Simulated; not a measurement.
A periodic structure is given below.

Space group I4/mmm (No. 139). a = 3.046 Å, b = 3.046 Å, c = 7.518 Å, α = 90.00°, β = 90.00°, γ = 90.00°
```csv
atom,site,symmetry,x,y,z
Si,4e,4mm,0.0000,0.0000,0.3322
W,2a,4/mmm,0.0000,0.0000,0.0000
```

**What crystal do these data define?**

The material is Si2W. Space group I4/mmm (No. 139), lattice body-centred tetragonal. Counting shared atoms by their share gives 4 Si, 2 W, or 6 atoms. By contacts within bonding range, the coordination numbers are Si 10 and W 10. Some metal-metal contacts may not be counted.

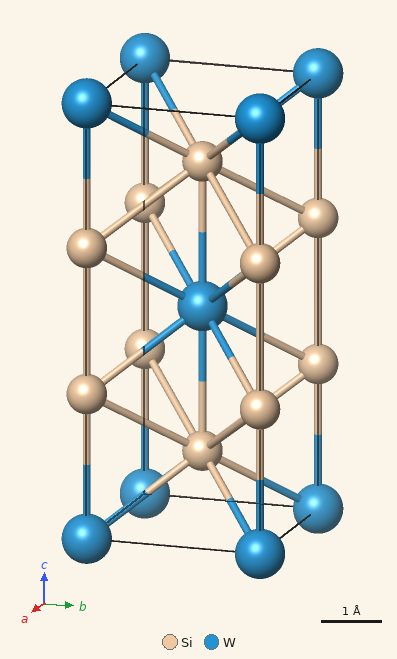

A ball-and-stick rendering, viewed slightly off an axis. Lines trace the edges of the conventional unit cell.

Starting structure: a structure as deposited in the Crystallography Open Database. It was relaxed with DFT PBE, scalar-relativistic, plane waves, PAW under a constraint or pressure on the cell, so some stress remains.

At this level of theory the cell isn't at rest (compressed, at 50 GPa), so its distances can differ from those at equilibrium, the more so the softer the solid.

Cost: the run behind this (3 atoms in its input) took 59 s on one thread of Intel Xeon 6975P-C (Granite Rapids), with a peak memory of 0.68 GiB. Command: `dft run input.yaml --threads 1 --pin off --max-ram 2560MiB --backend cpu --events-out ev --progress --plain --runs-dir out`. The host was shared, and the program was a development build.
